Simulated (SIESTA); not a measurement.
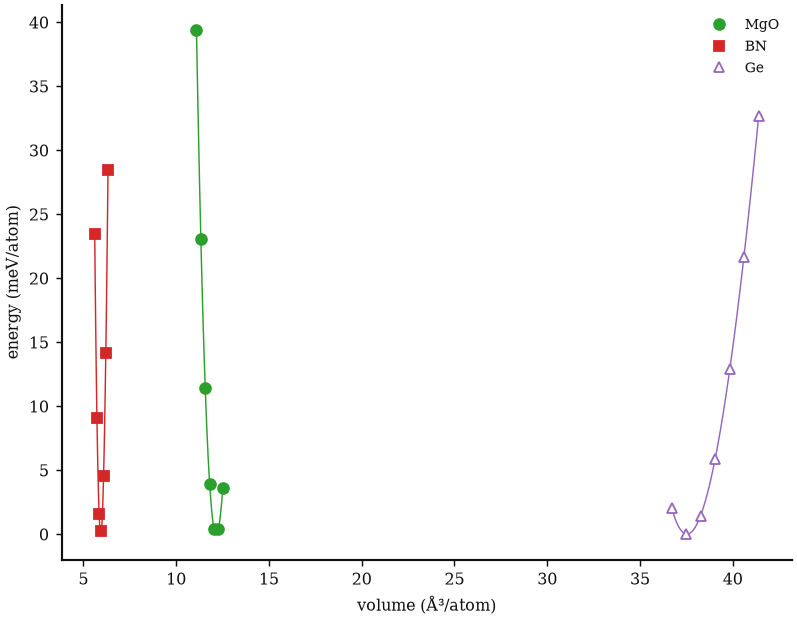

Figure. Energy against volume, with one curve for each compound, for BN, Ge and MgO (all in space group P6_3mc (No. 186)).

Settings that differ: MgO: k mesh 9×9×6; BN: k mesh 12×12×6; Ge: k mesh 8×8×3.

The fitted equilibrium volumes, smallest first, are BN 5.936, MgO 12.159, Ge 37.531 Å³/atom. The fitted bulk moduli, smallest first, are Ge 34.0, MgO 117.6, BN 388.5 GPa.

How it was computed, with SIESTA 5.4.2: DFT in numerical atomic orbitals with pseudopotentials, no spin polarisation; energies at scaled volumes of the given cell, shape and fractions fixed, counted from the fit's minimum, third-order Birch-Murnaghan fit. Level: PBEsol.

- occupations: Fermi–Dirac
- smearing width: 0.05 eV
- potentials: PseudoDojo 0.4 standard, converted to PSML, two zetas on semicore shells

Keep in mind: mulliken charges mean little with such far-reaching orbitals; the atomic fractions, and in a volume scan the shape, are frozen while scaling, which makes layered, chain and framework solids too stiff.

Time and hardware: 3 timed runs behind this (PBEsol equation of state; inputs of 4 atoms) took 4.3 to 11 min of wall time each, on one thread of various Arm Neoverse and Intel Xeon processors. The hosts were shared with other jobs, which can slow a run.
